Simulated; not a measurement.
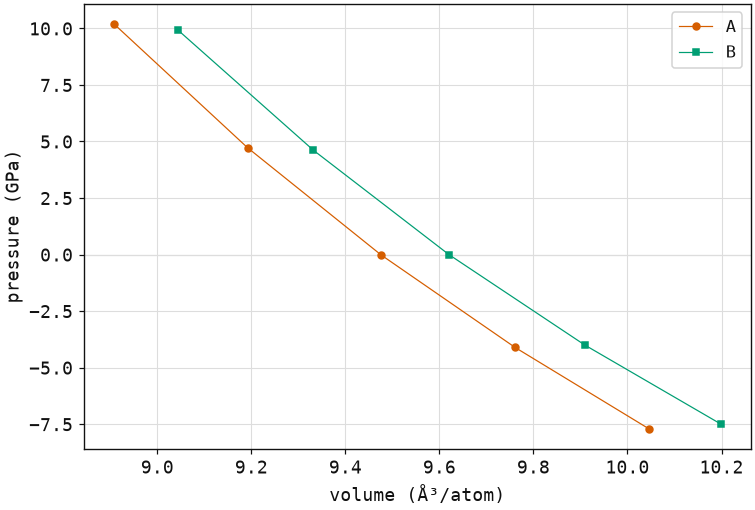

The figure shows the pressure against volume, with one curve for each functional, for MgB₂ (space group P6/mmm). The labels are replaced by letters. In alphabetical order the cases are: PBE; PBEsol.

Method: third-order Birch-Murnaghan fit to density functional energies at scaled volumes of the given relaxed cell, shape and atoms relaxed at each volume; energies count from the fitted minimum; plane waves with PAW datasets, Γ-centred k mesh. All runs: no spin polarisation.

```csv
setting,value
wave cutoff,420 eV
k mesh,18×18×12
occupations,Gaussian
smearing width,0.1 eV
```

Q: Which letter stands for which functional?

A: A: PBEsol; B: PBE.

Cost: 10 of the runs behind this took 13 to 42 s of wall time each (median 20 s), on one thread of various Arm Neoverse and Intel Xeon processors. Shared hosts; development build.
